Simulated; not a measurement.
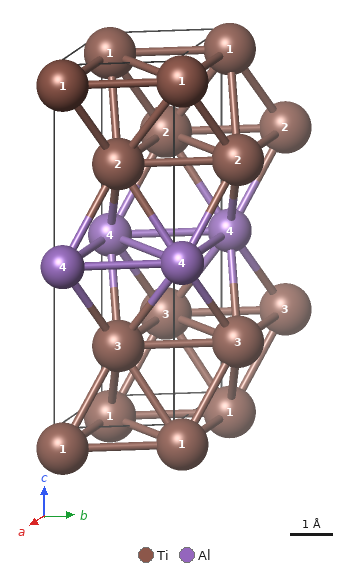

Starting structure of solid Ti3Al (set up in P-6m2). The picture is a ball-and-stick view of the cell of the calculation, repeated 2 × 2 × 1 with one cell outlined, seen from a free direction.

The calculation used DFT PBEsol, scalar-relativistic, plane waves, PAW.

The input:
```yaml
crystal:
  lattice:
    - [2.9275422229, 0.0, 0.0]
    - [-1.4637711114, 2.5353259357, 0.0]
    - [0.0, 0.0, 9.226362]
  atoms:
    - { symbol: Ti, position: [0.66666667, 0.33333333, 0.0] }
    - { symbol: Ti, position: [0.33333333, 0.66666667, 0.750594] }
    - { symbol: Ti, position: [0.33333333, 0.66666667, 0.249406] }
    - { symbol: Al, position: [0.66666667, 0.33333333, 0.5] }
basis:
  ecutwfc: 420
kpoints:
  mp_grid: { grid: [18, 18, 6] }
hamiltonian:
  xc: pbesol
scf:
  occupations: { method: gaussian, width: 0.1 }
output:
  forces: true
  stress: true
  eigenvalues: true
relax:
  adjacent_minimum: "off"
  f_tol: 0.005
  max_steps: 80
  cell: { stress_tol: 0.05 }
```

Command:
```bash
dft run input.yaml --threads 2 --pin off --max-ram 5120MiB --backend cpu --events-out ev --progress --plain --runs-dir out
```

### Predict the outcome.

The largest moves relative to the cell, 0.005 Å, are those of Ti2 and Ti3. Ti3 goes along −c. Al stays in place. The volume changes by −3.1 %, with a = b 2.928 → 2.896 Å (−1.1 %), c 9.226 → 9.139 Å (−0.9 %). Among the contacts that change: Ti1–Ti2 2.855 → 2.823 Å, Ti1–Ti1 2.928 → 2.896 Å, Al4–Al4 2.928 → 2.896 Å, Ti2–Al4 2.864 → 2.840 Å. The space group stays P-6m2 (No. 187). The energy falls by 5.9 meV per atom in 2 accepted moves (4 points after the start). The largest force component goes from 0.066 to 0.00015 eV/Å. Pressure: −3.46 GPa at the start and −0.01 GPa at the end. The line search rejected the trial step at point 1 of the run, counted from 0. At 1 point the geometry stayed and the basis and grid were re-selected for the new cell (energy shift of 0.1 meV per atom at most each time). The run took 87 s on 2 threads of Intel(R) Xeon(R) Platinum 8175M CPU @ 2.50GHz (Skylake/Cascade Lake), with other jobs on the host, peak memory 0.56 GiB.

The end point in the same view:

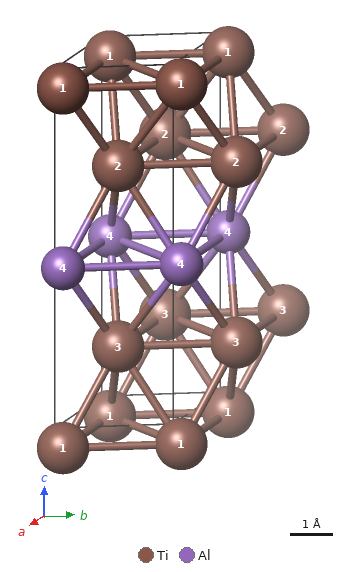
